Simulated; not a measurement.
```
CELL_PARAMETERS angstrom
2.92342 0.00000 0.00000
-1.46171 2.53176 0.00000
0.00000 0.00000 4.75722
ATOMIC_POSITIONS crystal
Ti 0.66667 0.33333 0.26476
Ti 0.33333 0.66667 0.73524
O 0.00000 0.00000 0.00000
```

Space group P-3m1; changed on purpose from its base cell (biaxial strain in the a-b plane, c and atoms relaxed: -1.0 %); computed pressure about 2 GPa in this cell; computed without spin polarisation.

The calculation used DFT PBEsol, scalar-relativistic, plane waves, PAW.

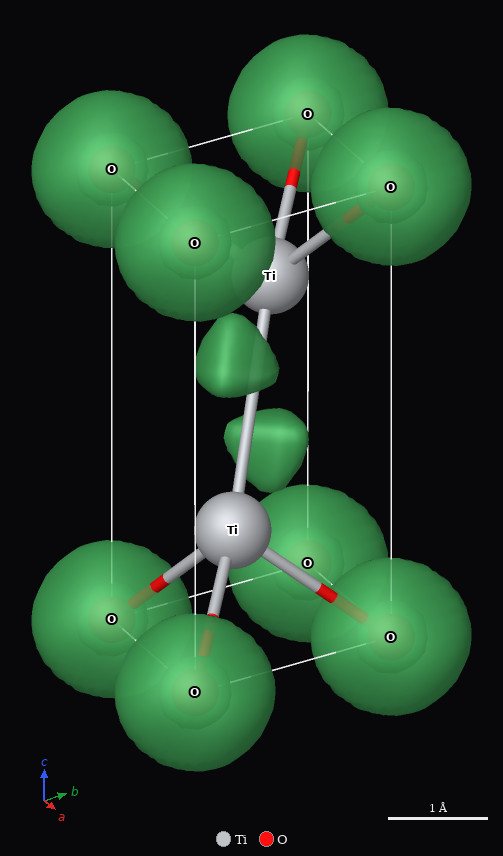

Ti₂O. Isosurface of the ELF at 0.7 (green), seen slightly off an axis. Core shells and regions of very low density are left out. Sticks mark near contacts.

Core electrons are frozen (PAW), and the valence fields are smoothed inside the atomic spheres.

Q: Describe the localisation domains.

A: The ELF exceeds this value in one region wrapped around O (its valence shell) and two pockets between the atoms, centred on no nucleus (multi-centre or interstitial), counted in one cell of 3 atoms. Any copies at cell faces, edges or corners count once. Profiles from the grid: Ti–O (2.11 Å): the ELF peaks at about 0.80 in the valence shell of O, 0.6 Å from its nucleus, and is about 0.10 at the midpoint: no shared electron pair shows on this line. Ti–Ti (2.80 Å): the ELF is about 0.25 at the midpoint; no shared electron pair shows on this line.

Q: Does the calculation give a band gap?

A: It has no gap at the Fermi level in this calculation; for some compounds with open d or f shells that is a failure of the functional, or of the magnetic order tried, and not a property.

Run time: the PBEsol cell relaxation behind this (3 atoms in its input) took 2.3 min of wall time on one thread of AMD EPYC 7R43 (Zen 3), with a peak memory of 0.73 GiB. The command was `dft run input.yaml --threads 1 --pin off --max-ram 2560MiB --backend cpu --events-out ev --progress --plain --runs-dir out`. The host was shared with other jobs. The program was a development build.
